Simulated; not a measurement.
**What a change does: single-point calculation on FeCo3**

System: FeCo3 (Pm-3m, 4 atoms in the cell).
Method of run A: DFT PBEsol, scalar-relativistic, plane waves, PAW, spin-polarised.

The structure derives from a Materials Project entry. Text and figures count atoms from 1; the logs count them from 0 in places.

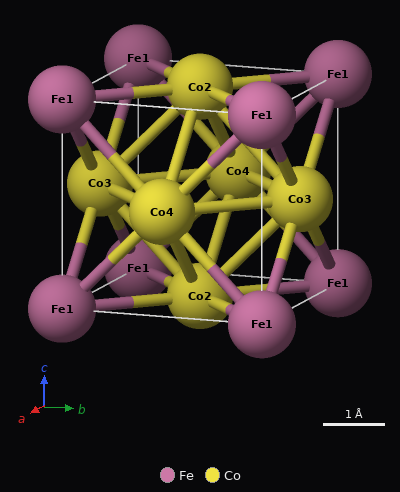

**Figure 1.** The input geometry (ball-and-stick view of the cell of the calculation, seen slightly off an axis; atoms are numbered from 1 in the order of the input). An atom can appear more than once, as a periodic image.

## The input, run A
```yaml
crystal:
  lattice:
    - [3.53570262, 0.0, 0.0]
    - [0.0, 3.53570262, 0.0]
    - [0.0, 0.0, 3.53570262]
  atoms:
    - { symbol: Fe, position: [0.0, 0.0, 0.0], spin: 2.85 }
    - { symbol: Co, position: [0.5, 0.5, 0.0], spin: 1.83 }
    - { symbol: Co, position: [0.5, 0.0, 0.5], spin: 1.83 }
    - { symbol: Co, position: [0.0, 0.5, 0.5], spin: 1.83 }
basis:
  ecutwfc: 420
kpoints:
  mp_grid: { grid: [1, 1, 1] }
hamiltonian:
  xc: pbesol
scf:
  occupations: { method: gaussian, width: 0.1 }
output:
  forces: true
  stress: true
  eigenvalues: true
  populations: true
magnetization:
  spin_polarized: true
```

Launched with:
```bash
dft run input.yaml --threads 1 --pin off --max-ram 2560MiB --backend cpu --events-out ev --progress --plain --runs-dir out
```

Hardware: 1 thread of Intel Xeon (Granite Rapids), 192 GiB of memory available, shared host.

## Output, shortened to warnings, some set-up lines, iterations and results (run A)
```
Basis set: ecut = 420 eV, 847 PW (Γ), exchange–correlation on 48×48×48 points (8 copies of the dense FFT grid, shifted against one another)
Symmetry: 48 space group operations
k-points: 1
Initial density: superposition of atomic densities (chi_scale 0.1, normalization cell)
[...]
SCF iter   1: F=—  HF=-19719.827022 eV  |F-HF|=—  |Δ(HF+E_count)|=         —  Δρ=2.28e-1 (↑1.06e-1 ↓2.28e-1)  dr2=4.78e0  dr2_m=1.09e1  M=13.000 μB ∫|m|=13.022 μB  β_m=0.30  …
SCF iter   2: F=—  HF=-19717.273031 eV  |F-HF|=—  |Δ(HF+E_count)|=    2.55e0  Δρ=9.18e-2 (↑9.18e-2 ↓8.15e-2)  dr2=1.20e-1  dr2_m=2.97e0  M=13.000 μB ∫|m|=13.014 μB  β_m=0.40  …
SCF iter   3: F=—  HF=-19720.918782 eV  |F-HF|=—  |Δ(HF+E_count)|=    3.65e0  Δρ=4.49e-2 (↑3.46e-2 ↓4.49e-2)  dr2=4.95e-2  dr2_m=6.22e-1  M=12.944 μB ∫|m|=12.960 μB  β_m=0.48 …
SCF iter   4: F=—  HF=-19721.895526 eV  |F-HF|=—  |Δ(HF+E_count)|=   9.77e-1  Δρ=5.06e-2 (↑1.61e-2 ↓5.06e-2)  dr2=7.18e-1  dr2_m=3.13e-1  M=11.460 μB ∫|m|=11.483 μB  β_m=0.58 …
SCF iter   5: F=—  HF=-19722.177770 eV  |F-HF|=—  |Δ(HF+E_count)|=   2.82e-1  Δρ=5.44e-2 (↑1.43e-2 ↓5.44e-2)  dr2=9.09e-1  dr2_m=3.03e-1  M=11.004 μB ∫|m|=11.029 μB  β_m=0.79 …
[... 14 lines ...]
SCF iter  20: F=—  HF=-19722.473115 eV  |F-HF|=—  |Δ(HF+E_count)|=   5.86e-7  Δρ=6.12e-6 (↑6.12e-6 ↓4.88e-6)  dr2=2.64e-8  dr2_m=4.08e-9  M=11.000 μB ∫|m|=11.024 μB  β_m=0.66 …
SCF iter  21: F=—  HF=-19722.473115 eV  |F-HF|=—  |Δ(HF+E_count)|=   7.03e-9  Δρ=8.40e-6 (↑3.17e-6 ↓8.40e-6)  dr2=2.80e-8  dr2_m=4.50e-9  M=11.000 μB ∫|m|=11.024 μB  β_m=0.66 …
SCF iter  22: F=—  HF=-19722.473115 eV  |F-HF|=—  |Δ(HF+E_count)|=   1.40e-8  Δρ=5.93e-6 (↑2.82e-6 ↓5.93e-6)  dr2=1.80e-8  dr2_m=2.65e-9  M=11.000 μB ∫|m|=11.024 μB  β_m=0.64 …
SCF iter  23: F=-19722.473115 eV  HF=-19722.473115 eV  |F-HF|=1.61e-8  |Δ(HF+E_count)|=   2.54e-9  Δρ=5.43e-6 (↑6.82e-7 ↓5.43e-6)  dr2=1.72e-8  dr2_m=2.65e-9  M=11.000 μB …
SCF 1 converged in 23 iterations: F = -19722.473115 eV  dr2 = 1.72e-8
SCF converged after 23 iterations
Magnetization: 11.0000 μB (39.0000 up, 28.0000 down)
Absolute magnetization: 11.0238 μB (∫|ρ↑−ρ↓|, with the PAW one-centre terms)
Spin contamination: 0.0186 ħ² per cell (⟨S²⟩ above its minimum at these occupations)
Per-site moments (μB) at R_I (Å): [(3.23656437504982, 1.0312992107801802), (2.2759981503409294, 1.0312992107801802), (2.275998150340931, 1.0312992107801802), (2.2759981503409294, 1.0312992107801802)]
Free energy (F): -19722.473115 eV
Harris-Foulkes:  -19722.473115 eV  (|F-HF|=1.61e-8)
Internal energy: -19722.395984 eV  (E = F + TS)
E sigma→0 (E₀):  -19722.434549 eV
Entropy (-TS):   -0.077131 eV (-19.283 meV/atom)
Fermi energy:    20.355816 eV
--- Per-component energies (eV) ---
  E_band       = -896.953881
  E_kinetic    = 1718.745612
  E_local      = -10703.367996  (includes V_loc(G=0)·N_el)
  E_nonlocal   = 1626.160684
  E_hartree    = 4510.345491
  E_xc         = -587.280197
  E_vxc        = -760.931244  (∫ρ·V_xc dr)
  E_paw        = -5806.697849  (= ΣΔE_a)
  E_vpaw       = -1798.250441  (= ΣTr[D̂ρ^β])
  E_aug_tail   = 0.000986  (compensation charges beyond the density's cutoff)
  E_ewald      = -10481.047173
  E_core_change = 0.744459  (= ΣΔE_core)
  E_smearing   = -0.077131  (= −TS)
  E_closure    = 0.000000  (closes the sum)
  Σ components = -19722.473115   (vs F -19722.473115, Δ=0.00e0)
--- Forces (eV/Å), atoms counted from 1 ---
  atom   1  Fe     0.00000000     0.00000000    -0.00000000
  atom   2  Co     0.00000000    -0.00000000     0.00000000
  atom   3  Co     0.00000000     0.00000000     0.00000000
  atom   4  Co     0.00000000    -0.00000000     0.00000000
  max |Σ_I F_I| component: 8.45e-27 eV/Å
--- Stress (GPa, compression-positive) ---
       17.462171      -0.000000       0.000000
       -0.000000      17.462171       0.000000
        0.000000       0.000000      17.462171
  P = ⅓ Tr σ = 17.4622 GPa (174.622 kbar)
--- Löwdin populations: 4 sites ---
  site symbol       q [e]    m [muB]
     0     Fe     15.5073     3.0152
     1     Co     16.4630     2.0088
     2     Co     16.4630     2.0088
     3     Co     16.4630     2.0088
  spilling = 0.031401 (of n_electrons = 67.000000)
```

For run B the input was changed thus:
```diff
-  mp_grid: { grid: [1, 1, 1] }
+  mp_grid: { grid: [4, 4, 4] }
```

Predict how the results change.

The free energy of run B is 1309.3 meV per atom lower, which measures how much it depends on this numerical setting. The net moment of the cell goes from 11.00 to 7.84 μB. The pressure goes from 17.46 to −6.60 GPa. The irreducible k-points go from 1 to 10.

## Output, shortened to warnings, some set-up lines, iterations and results (run B)
```
Basis set: ecut = 420 eV, 847 PW (Γ), exchange–correlation on 48×48×48 points (8 copies of the dense FFT grid, shifted against one another)
Symmetry: 48 space group operations
k-points: 10 of 64
Initial density: superposition of atomic densities (chi_scale 0.1, normalization cell)
[...]
SCF iter   1: F=—  HF=-19727.397928 eV  |F-HF|=—  |Δ(HF+E_count)|=         —  Δρ=9.70e-2 (↑6.20e-2 ↓9.70e-2)  dr2=5.97e0  dr2_m=3.62e-1  M=7.520 μB ∫|m|=7.728 μB  β_m=0.30  …
SCF iter   2: F=—  HF=-19725.380279 eV  |F-HF|=—  |Δ(HF+E_count)|=    2.02e0  Δρ=4.73e-2 (↑1.55e-2 ↓4.73e-2)  dr2=4.91e-1  dr2_m=3.49e-1  M=7.837 μB ∫|m|=8.132 μB  β_m=0.36  …
SCF iter   3: F=—  HF=-19726.337968 eV  |F-HF|=—  |Δ(HF+E_count)|=   9.58e-1  Δρ=2.28e-2 (↑2.28e-2 ↓1.75e-2)  dr2=3.80e-2  dr2_m=1.41e-1  M=7.844 μB ∫|m|=8.178 μB  β_m=0.58  …
SCF iter   4: F=—  HF=-19727.468008 eV  |F-HF|=—  |Δ(HF+E_count)|=    1.13e0  Δρ=2.04e-2 (↑2.04e-2 ↓8.44e-3)  dr2=1.30e-1  dr2_m=4.50e-2  M=7.844 μB ∫|m|=8.228 μB  β_m=0.79  …
SCF iter   5: F=—  HF=-19727.716958 eV  |F-HF|=—  |Δ(HF+E_count)|=   2.49e-1  Δρ=9.97e-3 (↑9.97e-3 ↓4.33e-3)  dr2=5.17e-2  dr2_m=6.51e-3  M=7.844 μB ∫|m|=8.262 μB  β_m=0.69  …
[... 5 lines ...]
SCF iter  11: F=—  HF=-19727.710285 eV  |F-HF|=—  |Δ(HF+E_count)|=   4.64e-7  Δρ=3.87e-5 (↑1.57e-5 ↓3.87e-5)  dr2=1.14e-6  dr2_m=5.83e-8  M=7.844 μB ∫|m|=8.270 μB  β_m=0.96  …
SCF iter  12: F=—  HF=-19727.710285 eV  |F-HF|=—  |Δ(HF+E_count)|=   1.03e-7  Δρ=8.57e-6 (↑3.95e-6 ↓8.57e-6)  dr2=4.54e-8  dr2_m=3.98e-9  M=7.844 μB ∫|m|=8.270 μB  β_m=0.98  …
SCF iter  13: F=—  HF=-19727.710285 eV  |F-HF|=—  |Δ(HF+E_count)|=   1.35e-9  Δρ=5.82e-6 (↑2.22e-6 ↓5.82e-6)  dr2=2.33e-8  dr2_m=1.43e-9  M=7.844 μB ∫|m|=8.270 μB  β_m=0.85  …
SCF iter  14: F=-19727.710285 eV  HF=-19727.710285 eV  |F-HF|=6.80e-8  |Δ(HF+E_count)|=   4.90e-9  Δρ=1.05e-5 (↑2.42e-6 ↓1.05e-5)  dr2=7.29e-8  dr2_m=6.66e-9  M=7.844 μB …
SCF 1 converged in 14 iterations: F = -19727.710285 eV  dr2 = 7.29e-8
SCF converged after 14 iterations
Magnetization: 7.8437 μB (37.4219 up, 29.5781 down)
Absolute magnetization: 8.2711 μB (∫|ρ↑−ρ↓|, with the PAW one-centre terms)
Spin contamination: 0.1089 ħ² per cell (⟨S²⟩ above its minimum at these occupations)
Per-site moments (μB) at R_I (Å): [(2.6946882895315425, 1.0312992107801802), (1.7745185588080514, 1.0312992107801802), (1.7745185588080514, 1.0312992107801802), (1.7745185588080519, 1.0312992107801802)]
Free energy (F): -19727.710285 eV
Harris-Foulkes:  -19727.710285 eV  (|F-HF|=6.80e-8)
Internal energy: -19727.697022 eV  (E = F + TS)
E sigma→0 (E₀):  -19727.703653 eV
Entropy (-TS):   -0.013262 eV (-3.316 meV/atom)
Fermi energy:    18.380383 eV
--- Per-component energies (eV) ---
  E_band       = -959.156169
  E_kinetic    = 1709.466106
  E_local      = -10609.621219  (includes V_loc(G=0)·N_el)
  E_nonlocal   = 1587.471796
  E_hartree    = 4437.467276
  E_xc         = -589.834318
  E_vxc        = -764.242611  (∫ρ·V_xc dr)
  E_paw        = -5782.344931  (= ΣΔE_a)
  E_vpaw       = -1757.160107  (= ΣTr[D̂ρ^β])
  E_aug_tail   = 0.000982  (compensation charges beyond the density's cutoff)
  E_ewald      = -10481.047173
  E_core_change = 0.744459  (= ΣΔE_core)
  E_smearing   = -0.013262  (= −TS)
  E_closure    = -0.000000  (closes the sum)
  Σ components = -19727.710285   (vs F -19727.710285, Δ=0.00e0)
--- Forces (eV/Å), atoms counted from 1 ---
  atom   1  Fe    -0.00000000     0.00000000     0.00000000
  atom   2  Co    -0.00000000     0.00000000     0.00000000
  atom   3  Co     0.00000000    -0.00000000     0.00000000
  atom   4  Co     0.00000000     0.00000000     0.00000000
  max |Σ_I F_I| component: 1.22e-28 eV/Å
--- Stress (GPa, compression-positive) ---
       -6.604618       0.000000      -0.000000
        0.000000      -6.604618       0.000000
       -0.000000       0.000000      -6.604618
  P = ⅓ Tr σ = -6.6046 GPa (-66.046 kbar)
--- Löwdin populations: 4 sites ---
  site symbol       q [e]    m [muB]
     0     Fe     15.7747     2.7552
     1     Co     16.7547     1.7748
     2     Co     16.7547     1.7748
     3     Co     16.7547     1.7748
  spilling = 0.014347 (of n_electrons = 67.000000)
```

## The two runs side by side

| quantity | run A | run B |
| --- | --- | --- |
| outcome | converged | converged |
| free energy per atom (eV) | −4930.6183 | −4931.9276 |
| energy per atom, smearing taken to zero (eV) | −4930.6086 | −4931.9259 |
| gap on the mesh (eV) | 0.00 | 0.00 |
| net moment of the cell (μB) | 11.00 | 7.84 |
| absolute moment of the cell (μB) | 11.02 | 8.27 |
| pressure (GPa) | 17.46 | −6.60 |
| largest force (eV/Å) | 0.000 | 0.000 |
| irreducible k-points | 1 | 10 |
| plane waves at Γ | 847 | 847 |
| SCF iterations | – | 14 |
| wall time (shared host) | 1.4 s | 3.1 s |

For run A: Warnings: no lower state was ruled out. The k-point mesh may be coarse for a cell of this size, so the results may not be converged. For run B: The cell is under a tension of 6.6 GPa at this level, so it is not at its volume of zero pressure.
